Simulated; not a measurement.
TiCo

The calculation's input:

```
crystal:
  lattice:
    - [2.9385073288, 0.0, -0.2203880497]
    - [0.0, 2.9385073288, 0.0]
    - [-0.2203880497, 0.0, 2.9385073288]
  atoms:
    - { symbol: Ti, position: [0.0, 0.0, 0.0] }
    - { symbol: Co, position: [0.5, 0.5, 0.5], spin: 0.75 }
basis:
  ecutwfc: 420
kpoints:
  mp_grid: { grid: [20, 20, 20] }
hamiltonian:
  xc: pbesol
scf:
  occupations: { method: gaussian, width: 0.15 }
output:
  forces: true
  stress: true
  eigenvalues: true
  populations: true
  write_density: true
  write_potential: true
  elf: true
  volumetric_format: npy
magnetization:
  spin_polarized: true
```

Command:

```sh
dft run input.yaml --threads 1 --pin off --max-ram 2560MiB --backend cpu --events-out ev --progress --plain --runs-dir out
```

Below, planes, directions and counts refer to the conventional cell (a = 3.84 Å, b = 4.47 Å, c = 2.94 Å, α = 90.00°, β = 90.00°, γ = 90.00°).

Space group Cmmm; a structure from a database of computed crystals, not necessarily the ambient phase; changed on purpose from its base cell (strain -0.1500 x Voigt [0, 0, 0, 0, 1, 0], atoms carried along); computed pressure about 2 GPa in this cell; spin-polarised.

Level of theory: DFT PBEsol, scalar-relativistic, plane waves, PAW.

In a PAW calculation such maps are meaningful between the atoms, not at the nuclei.

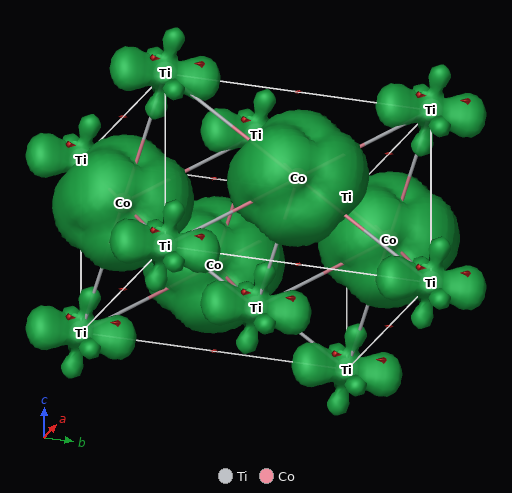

Figure 1. Isosurfaces of the spin density (up minus down) at +0.008 (green) and −0.008 e/Å³ (red), seen at an oblique angle. Sticks mark near contacts.

### Describe the spin distribution.

The largest spin moments sit on Co: +0.5 μB (×2) in one cell of 4 atoms: parallel main moments, as they must be, since the calculation's own cell holds one magnetic site. The cell of the calculation (2 atoms) carries 0.5 μB of net spin moment.

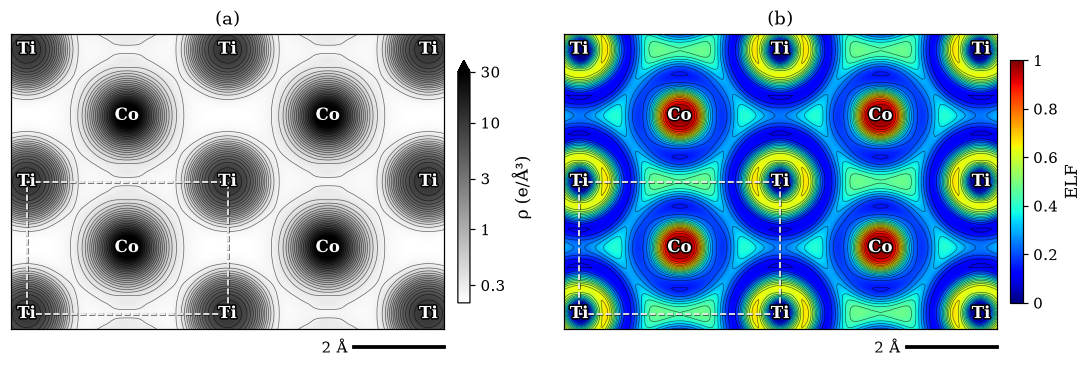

Figure 2. (a) valence pseudo-density; (b) electron localisation function on the (100) plane of the conventional cell.

### Describe what can be read from this map.

Atoms in the plane: Ti and Co.
Ti–Co (2.67 Å): ρ at the midpoint is about 0.26 e/Å³; the ELF is about 0.25 at the midpoint (no localised pair shows between them).
Between the atoms the lowest density in this plane is 0.21 e/Å³.
The features right at Ti and Co lie inside the PAW spheres, where the map follows smoothed inner orbitals and isn't to be read closely.

### Does the calculation give a band gap?

It is gapless in this calculation (a metal or semimetal).

Cost: the PBEsol single point behind this (2 atoms in its input) took 87 s (wall time) on one thread of Intel Xeon 6975P-C (Granite Rapids), with a peak memory of 1.2 GiB. The host was shared, and the program was a development build.
